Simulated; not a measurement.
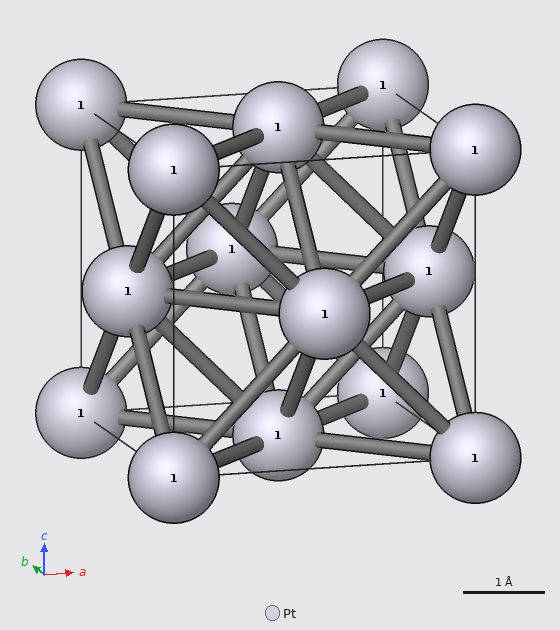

The starting point is a crystal of Pt (set up in Fm-3m) in its unrelaxed database cell. The picture is a ball-and-stick view of the conventional cell (4 times the calculation's cell), seen slightly off an axis. Lengths and directions refer to the drawn axes.

These are results of an electronic-structure code, DFT PBEsol, scalar-relativistic, plane waves, PAW, not measurements. Settings: plane-wave cutoff 420 eV; k-point mesh 18 × 18 × 18; occupations gaussian; smearing width 0.1 eV; no spin polarisation.

Change: All lengths are scaled by +1.6 % (volume +4.9 %), the atoms keeping their fractional coordinates. No relaxation follows.

What is the effect?

The energy rises by 32.7 meV per atom. Pressure: −0.8 GPa before, −12.6 GPa after. All forces vanish by symmetry. Among the bonded contacts that change: Pt–Pt 2.773 → 2.817 Å. The space group stays Fm-3m (No. 225).

The changed structure in the same view:

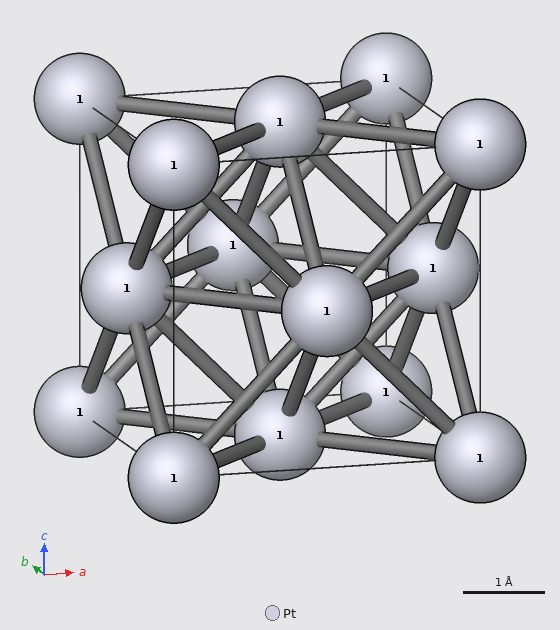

Of two timed runs behind this (PBEsol single point), the shorter took 2.1 s of wall time and the longer 2.2 s, on one thread of Arm Neoverse V2. Launch command: `dft run input.yaml --threads 1 --pin off --max-ram 2560MiB --backend cpu --events-out ev --progress --plain --runs-dir out`. The hosts were shared, and the program was a development build.
